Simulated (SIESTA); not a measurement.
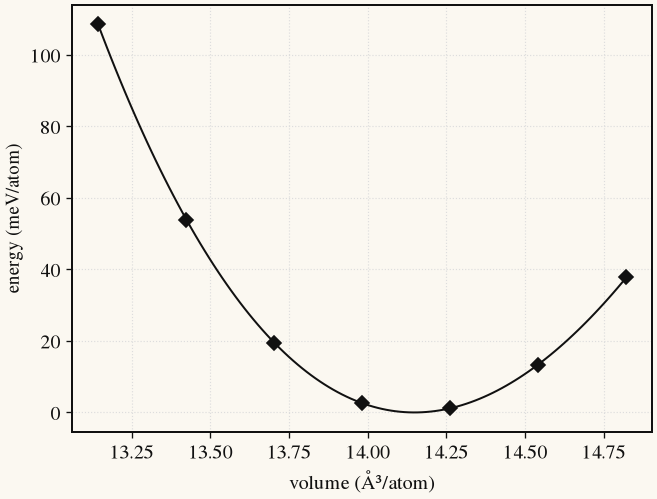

The figure shows the energy against volume.

Method: DFT in numerical atomic orbitals with pseudopotentials, no spin polarisation; energies at scaled volumes of the given cell, shape and fractions fixed, counted from the fit's minimum, third-order Birch-Murnaghan fit (SIESTA 5.4.2). Level: PBE with D4.

Question: For which of these solids was it computed?
A. ZnS, F-43m (No. 216)
B. Os, P6_3/mmc (No. 194)
C. SnS₂, P-3m1 (No. 164)

Answer: B, Os: energy from 1 meV/atom to 109 meV/atom, V0 14.15 Å³/atom, B0 417 GPa. The others give: SnS₂, energy from 0.27 meV/atom to 70.26 meV/atom, V0 23.49 Å³/atom, B0 74.9 GPa; ZnS, energy from 0.36 meV/atom to 25.13 meV/atom, V0 19.92 Å³/atom, B0 73.3 GPa.

For Os, limits of the calculation: short basis over semicore shells; shape and atomic fractions are frozen while scaling, which makes layered, chain and framework solids too stiff.

For SnS₂, limits of the calculation: shape and atomic fractions are frozen while scaling, which makes layered, chain and framework solids too stiff.

For ZnS, limits of the calculation: short basis over semicore shells; valence orbitals made in semicore potential.

Cost: 3 timed runs behind this (PBE+D4 equation of state; inputs of 2 to 3 atoms) took 95 s to 9 min of wall time each, on one thread of various Arm Neoverse and Intel Xeon processors. The hosts were shared with other jobs.
